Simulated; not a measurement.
**Two runs on InP**

System: InP (8 atoms in the cell).
Method of the first run: DFT, PBE, plane waves, PAW, no spin polarisation.

The structure derives from a Materials Project entry. Text and figures count atoms from 1; the logs count them from 0 in places.

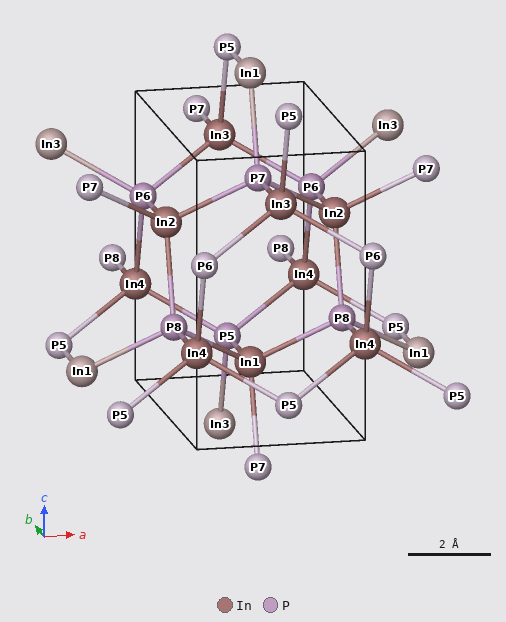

Fig. 1: The structure as given in the input (ball-and-stick view of the cell of the calculation, seen slightly off an axis; neighbours outside the cell are drawn fainter; atoms are numbered from 1 in the order of the input). Near neighbours in the crystal (not all of them lie inside the picture): In has 4 P at 2.58 to 2.59 Å; P has 4 In at 2.58 to 2.59 Å.

## Input file, the first run
```yaml
crystal:
  lattice:
    - [2.1037365616, 3.6437786104, 0.0]
    - [0.0, 0.0, 6.9021159789]
    - [6.3112096847, -3.6437786104, 0.0]
  atoms:
    - { symbol: In, position: [0.5, 0.500100012, 0.1666666667] }
    - { symbol: In, position: [1.0, 0.500100012, 0.6666666667] }
    - { symbol: In, position: [0.5, 0.000100012, 0.8333333333] }
    - { symbol: In, position: [0.0, 0.000100012, 0.3333333333] }
    - { symbol: P, position: [0.5, 0.874900988, 0.1666666667] }
    - { symbol: P, position: [1.0, 0.874900988, 0.6666666667] }
    - { symbol: P, position: [0.5, 0.374900988, 0.8333333333] }
    - { symbol: P, position: [0.0, 0.374900988, 0.3333333333] }
basis:
  ecutwfc: 420
kpoints:
  mp_grid: { grid: [10, 6, 6], shift: [0.5, 0.5, 0.5] }
hamiltonian:
  xc: pbe
scf:
  occupations: { method: gaussian, width: 0.01 }
output:
  forces: true
  eigenvalues: true
  stress: true
```

Command:
```bash
dft run input.yaml --threads 1 --pin off --max-ram 2560MiB --backend cpu --events-out ev --progress --plain --runs-dir out
```

Hardware: 1 thread of Intel Xeon @ 2.50GHz (Skylake/Cascade Lake), 176 GiB of memory available, shared host.

## Output, shortened to warnings, some set-up lines, iterations and results (the first run)
```
Basis set: ecut = 420 eV, 4129 PW (Γ), exchange–correlation on 60×96×100 points (8 copies of the dense FFT grid, shifted against one another)
Symmetry: 8 space group operations
k-points: 45 of 360 (time reversal used)
Initial density: superposition of atomic densities (neutral atoms: chi_scale 0, normalization atom), corrected by the library's trained network
[...]
SCF iter   1: F=—  HF=-25415.998717 eV  |F-HF|=—  |Δ(HF+E_count)|=         —  Δρ=1.70e-3  dr2=1.33e-2  ethr=1.77e-3  ⟨swp⟩=9.1  Hψ=9699  notcnv=0
SCF iter   2: F=—  HF=-25415.991710 eV  |F-HF|=—  |Δ(HF+E_count)|=   7.01e-3  Δρ=7.63e-4  dr2=2.32e-3  ethr=1.85e-5  ⟨swp⟩=3.2  Hψ=4593  notcnv=0  defer=156
SCF iter   3: F=—  HF=-25415.991572 eV  |F-HF|=—  |Δ(HF+E_count)|=   1.37e-4  Δρ=2.29e-4  dr2=1.76e-4  ethr=3.22e-6  ⟨swp⟩=2.0  Hψ=2673  notcnv=0  defer=111
SCF iter   4: F=—  HF=-25415.991697 eV  |F-HF|=—  |Δ(HF+E_count)|=   1.25e-4  Δρ=9.01e-5  dr2=3.39e-5  ethr=2.45e-7  ⟨swp⟩=2.2  Hψ=2628  notcnv=0  defer=111
SCF iter   5: F=—  HF=-25415.991649 eV  |F-HF|=—  |Δ(HF+E_count)|=   4.81e-5  Δρ=1.78e-5  dr2=1.07e-6  ethr=4.71e-8  ⟨swp⟩=2.0  Hψ=2576  notcnv=0  defer=111
SCF iter   6: F=-25415.991653 eV  HF=-25415.991652 eV  |F-HF|=1.47e-7  |Δ(HF+E_count)|=   3.10e-6  Δρ=4.03e-6  dr2=4.30e-8  ethr=1.39e-10  ⟨swp⟩=10.2  Hψ=10179  notcnv=0
SCF 1 converged in 6 iterations: F = -25415.991653 eV  dr2 = 4.30e-8
SCF converged after 6 iterations
Free energy (F): -25415.991653 eV
Harris-Foulkes:  -25415.991652 eV  (|F-HF|=1.47e-7)
Internal energy: -25415.991653 eV  (E = F + TS)
E sigma→0 (E₀):  -25415.991653 eV
Fermi energy:    6.956815 eV
--- Per-component energies (eV) ---
  E_band       = -244.702331
  E_kinetic    = 1248.942330
  E_local      = -5722.765679  (includes V_loc(G=0)·N_el)
  E_nonlocal   = 1605.257091
  E_hartree    = 2254.687865
  E_xc         = -1103.987111
  E_vxc        = -636.247003  (∫ρ·V_xc dr)
  E_paw        = -18900.700353  (= ΣΔE_a)
  E_vpaw       = -1249.266931  (= ΣTr[D̂ρ^β])
  E_aug_tail   = 0.000114  (compensation charges beyond the density's cutoff)
  E_ewald      = -4797.425909
  E_smearing   = -0.000000  (= −TS)
  E_closure    = 0.000000  (closes the sum)
  Σ components = -25415.991653   (vs F -25415.991653, Δ=0.00e0)
--- Forces (eV/Å), atoms counted from 1 ---
  atom   1  In    -0.00000371     0.00000214    -0.00067770
  atom   2  In    -0.00000371     0.00000214    -0.00067770
  atom   3  In     0.00000371    -0.00000214    -0.00067770
  atom   4  In     0.00000371    -0.00000214    -0.00067770
  atom   5  P     -0.00005979     0.00003452     0.00068696
  atom   6  P     -0.00005979     0.00003452     0.00068696
  atom   7  P      0.00005979    -0.00003452     0.00068696
  atom   8  P      0.00005979    -0.00003452     0.00068696
  max |Σ_I F_I| component: 3.70e-5 eV/Å
--- Stress (GPa, compression-positive) ---
       -0.014125      -0.000783       0.000000
       -0.000783      -0.015030      -0.000000
        0.000000      -0.000000       0.019586
  P = ⅓ Tr σ = -0.0032 GPa (-0.032 kbar)
```

The input of the second run differs as follows (lines with − go, lines with + come):
```diff
-  mp_grid: { grid: [10, 6, 6], shift: [0.5, 0.5, 0.5] }
+  mp_grid: { grid: [10, 6, 6] }
+  band_path: { path: [VBM, CBM], npoints: 2 }
+checkpoint:
+  read: start.run
+  write: ck
+  compress: false
+  write_wavefunctions: false
+  write_every: 100000
```

Predict how the results change.

The free energy of the second run is 0.16 meV per atom higher, which measures how much it depends on this numerical setting. The gap on the mesh goes from 1.19 to 0.50 eV. The irreducible k-points go from 45 to 96. On the same kind of shared host the second run took about 4.5 times as long.

## Output, shortened to warnings, some set-up lines, iterations and results (the second run)
```
Basis set: ecut = 420 eV, 4129 PW (Γ), exchange–correlation on 60×96×100 points (8 copies of the dense FFT grid, shifted against one another)
Symmetry: 8 space group operations
k-points: 96 of 360 (time reversal used)
Initial density: read from a saved state, or passed on in memory by an earlier SCF of this step, an earlier step, the calling program or the single point that the run made first
[...]
SCF iter   1: F=—  HF=-25415.990406 eV  |F-HF|=—  |Δ(HF+E_count)|=         —  Δρ=5.31e-7  dr2=7.20e-10  ethr=1.50e-7  ⟨swp⟩=4.1  Hψ=34411  notcnv=0
SCF iter   2: F=—  HF=-25415.990364 eV  |F-HF|=—  |Δ(HF+E_count)|=   4.18e-5  Δρ=3.68e-7  dr2=4.31e-10  ethr=1.00e-12  ⟨swp⟩=7.9  Hψ=18778  notcnv=0
SCF iter   3: F=-25415.990364 eV  HF=-25415.990364 eV  |F-HF|=1.13e-10  |Δ(HF+E_count)|=  8.73e-11  Δρ=2.35e-7  dr2=1.63e-10  ethr=1.00e-12  ⟨swp⟩=1.2  Hψ=9045  notcnv=0
SCF 1 converged in 3 iterations: F = -25415.990364 eV  dr2 = 1.63e-10
NSCF: frozen V_eff on 64 k-points
NSCF: frozen V_eff on 64 k-points
NSCF: frozen V_eff on 64 k-points
NSCF: frozen V_eff on 2 k-points
NSCF: frozen V_eff on 7 k-points
NSCF: frozen V_eff on 7 k-points
NSCF: frozen V_eff on 7 k-points
NSCF: frozen V_eff on 7 k-points
NSCF: frozen V_eff on 7 k-points
NSCF: frozen V_eff on 7 k-points
NSCF: frozen V_eff on 3 k-points
SCF converged after 3 iterations
Free energy (F): -25415.990364 eV
Harris-Foulkes:  -25415.990364 eV  (|F-HF|=1.13e-10)
Internal energy: -25415.990364 eV  (E = F + TS)
E sigma→0 (E₀):  -25415.990364 eV
Fermi energy:    6.671835 eV
--- Per-component energies (eV) ---
  E_band       = -244.703688
  E_kinetic    = 1248.950901
  E_local      = -5722.770346  (includes V_loc(G=0)·N_el)
  E_nonlocal   = 1605.256796
  E_hartree    = 2254.694116
  E_xc         = -1103.984454
  E_vxc        = -636.244305  (∫ρ·V_xc dr)
  E_paw        = -18900.711583  (= ΣΔE_a)
  E_vpaw       = -1249.285141  (= ΣTr[D̂ρ^β])
  E_aug_tail   = 0.000114  (compensation charges beyond the density's cutoff)
  E_ewald      = -4797.425909
  E_smearing   = -0.000000  (= −TS)
  E_closure    = 0.000000  (closes the sum)
  Σ components = -25415.990364   (vs F -25415.990364, Δ=0.00e0)
--- Forces (eV/Å), atoms counted from 1 ---
  atom   1  In     0.00000941    -0.00000543    -0.00029762
  atom   2  In     0.00000941    -0.00000543    -0.00029762
  atom   3  In    -0.00000941     0.00000543    -0.00029762
  atom   4  In    -0.00000941     0.00000543    -0.00029762
  atom   5  P      0.00005259    -0.00003036     0.00029809
  atom   6  P      0.00005259    -0.00003036     0.00029809
  atom   7  P     -0.00005259     0.00003036     0.00029809
  atom   8  P     -0.00005259     0.00003036     0.00029809
  max |Σ_I F_I| component: 1.86e-6 eV/Å
--- Stress (GPa, compression-positive) ---
       -0.018855       0.000807       0.000000
        0.000807      -0.017922      -0.000000
        0.000000       0.000000       0.011038
  P = ⅓ Tr σ = -0.0086 GPa (-0.086 kbar)
```

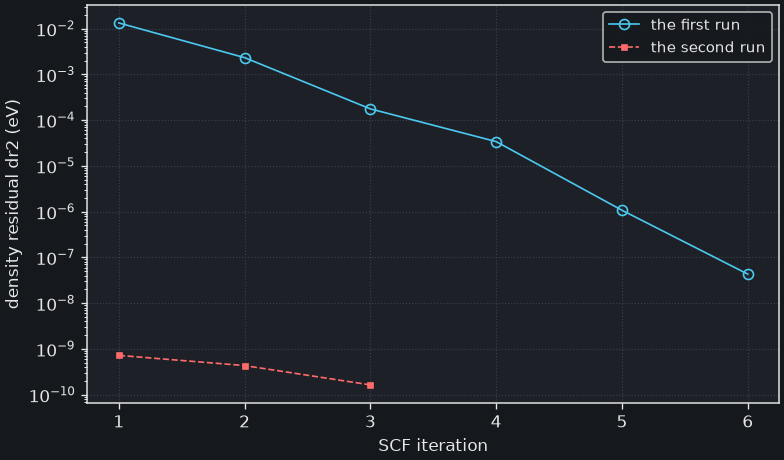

Fig. 2: Convergence of the two runs: density residual dr2 against the SCF iteration. The first run takes 6 iterations in all, and the second run takes 3.

## The two runs side by side

```csv
quantity,the first run,the second run
outcome,converged,converged
free energy per atom (eV),−3176.9990,−3176.9988
gap on the mesh (eV),1.19,0.50
pressure (GPa),0.00,−0.01
largest force (eV/Å),0.001,0.000
irreducible k-points,45,96
plane waves at Γ,4129,4129
wall time (shared host),35 s,2.6 min
```
